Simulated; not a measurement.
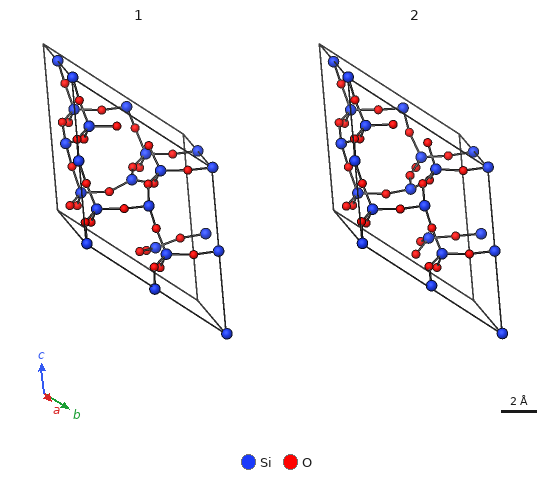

Two geometries of a defect cell of composition Si16O31 (cell charge +2), drawn at one scale. One is the start of a relaxation, the other its converged end. A ball-and-stick model of the cell of the calculation (origin shifted), seen from a free direction.

Computed with DFT PBE, scalar-relativistic, plane waves, PAW. Set-up: plane-wave cutoff 420 eV; k-point mesh 2 × 2 × 2; occupations gaussian; smearing width 0.01 eV; no spin polarisation; atoms relaxed in a fixed cell; force threshold 0.025 eV/Å; at most 45 steps.

Q: Which of the two is the end point?

A: Structure 1 is the relaxed one. Case: O vacancy (site d), charge +2, atoms relaxed at the host's cell. The largest moves, 0.60 Å, are those of Si atoms. Largest moves by element: Si 0.60 Å, O 0.54 Å. The cell doesn't change. Near-neighbour distances that change, for instance: O–Si 1.598 → 1.562 Å, O–Si 1.661 → 1.687 Å, O–Si 1.623 → 1.635 Å, O–Si 1.615 → 1.605 Å. Bond angles that change, for instance: Si–O–Si 149.4° → 127.8°, Si–O–Si 157.3° → 143.9°, O–Si–O 109.2° → 101.5°. Over 12 accepted moves (13 points after the start) the energy falls by 1.925 eV per cell of the calculation. Largest force component: 2 eV/Å at the start, 0.017 eV/Å at the end. The line search rejected the trial step at point 4 of the run, counted from 0.

Limits of the set-up: the cell is charged, on a uniform background, and energies carry no finite-size correction.

The PBE relaxation behind this (47 atoms in its input) took 5 min on 4 threads of Arm Neoverse V1, with a peak memory of 3 GiB. Launch command: `dft run input.yaml --threads 4 --pin off --max-ram 10240MiB --backend cpu --events-out ev --progress --plain --runs-dir out`. The machine was shared with other jobs. The program was a development build.
